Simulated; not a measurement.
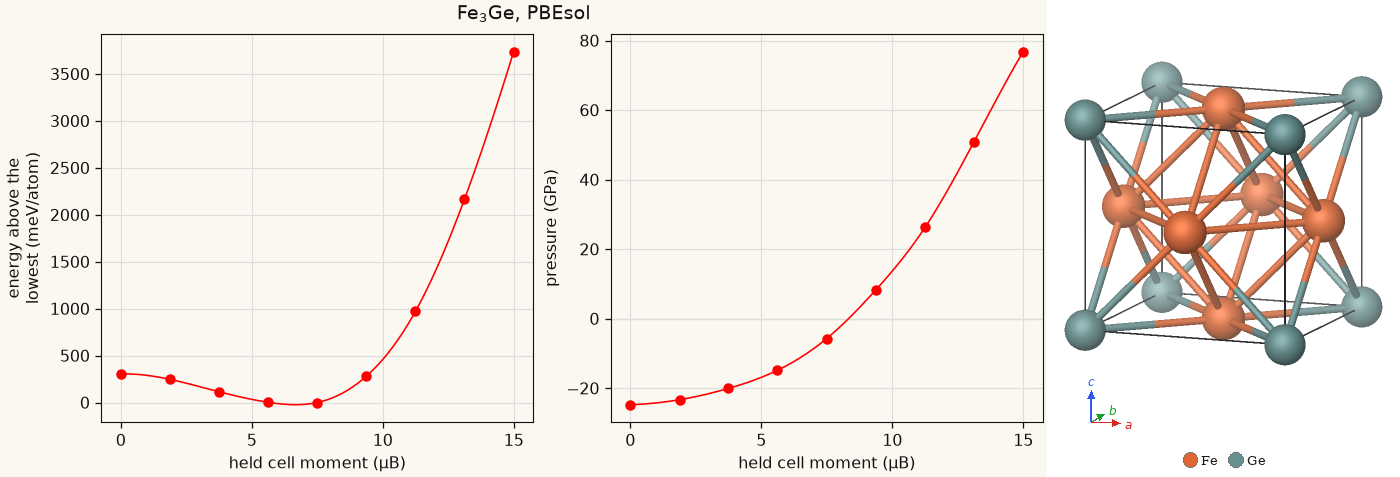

Calculation: fixed-spin-moment curve at fixed atoms: the total collinear moment of the cell is held, energies count from the lowest point of the curve, pressure is positive in compression; plane-wave DFT of a periodic cell. Level: PBEsol, collinear spin.

- cell charge: 0 e
- exact exchange fraction: 0
- potentials: PAW default
- wave cutoff: 420 eV
- k mesh: 12x12x12
- occupation rule: Gaussian
- occupation width: 0.1 eV

Cell as given: a = 3.661 Å, b = 3.661 Å, c = 3.661 Å, α = 90.00°, β = 90.00°, γ = 90.00°; 4 atoms.

Energy above the lowest and pressure against held cell moment for Fe₃Ge, space group Pm-3m (No. 221). The conventional cell is drawn beside the plot.

The energy above the lowest is 305 meV/atom at held cell moment 0.00 μB and 3738 meV/atom at 15.00 μB; the lowest computed point is at held cell moment 7.50 μB (0 meV/atom). The pressure rises from −25 GPa at held cell moment 0.00 μB to 77 GPa at 15.00 μB, and changes sign near 8.3 μB.

Limits of the calculation: one run started without moments.

Cost: 9 timed runs behind this (PBEsol single point; inputs of 4 atoms) needed 8.1 to 25 s of wall time each (median 23 s), on one thread of Arm Neoverse V2. The hosts were shared with other jobs. The program was a development build.
